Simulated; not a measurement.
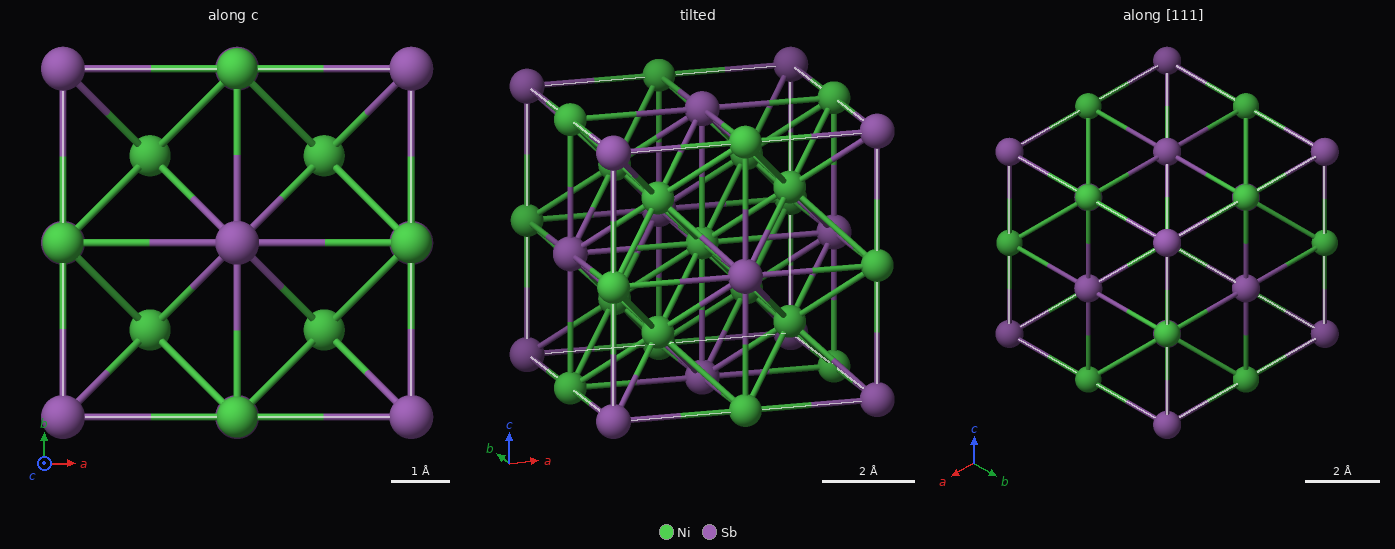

Shown here is a ball-and-stick view of the crystal, taken along the c axis, slightly off an axis and along [111]. The conventional unit cell is drawn as a box.

Cell dimensions are a = 6.05 Å, b = 6.05 Å, c = 6.05 Å, α = 90.00°, β = 90.00°, γ = 90.00°.

A stick is drawn for Ni–Ni up to 3.01 Å, Ni–Sb up to 3.30 Å (cut-off distances).

**Find the formula by counting the atoms in the cell.**

Ni₃Sb. The cell holds 12 Ni, 4 Sb, counting shared atoms by their share.

**Give the crystal system and centring.**

Face-centred cubic.

**What space-group symmetry does the structure have?**

Fm-3m (No. 225), with Ni on 4b, Ni on 8c and Sb on 4a.

**Identify the structure type.**

D0₃ (BiF₃ or Fe₃Al type).

The model was built from a structure listed in the Materials Project. The cell was then strained or its atoms displaced on purpose. A calculation with the program used it as input.

At this level of theory the run's own cell isn't at rest (stretched, at -20 GPa), so its distances can differ from those at equilibrium, the more so the softer the solid.

Time and hardware: the run behind this (4 atoms in its input) needed 3.2 s (wall time) on 2 threads of Arm Neoverse V2, with a peak memory of 0.38 GiB. Command: `dft run input.yaml --threads 2 --pin off --max-ram 6144MiB --backend cpu --events-out ev --progress --plain --runs-dir out`. The host was shared with other jobs. The program was a development build.
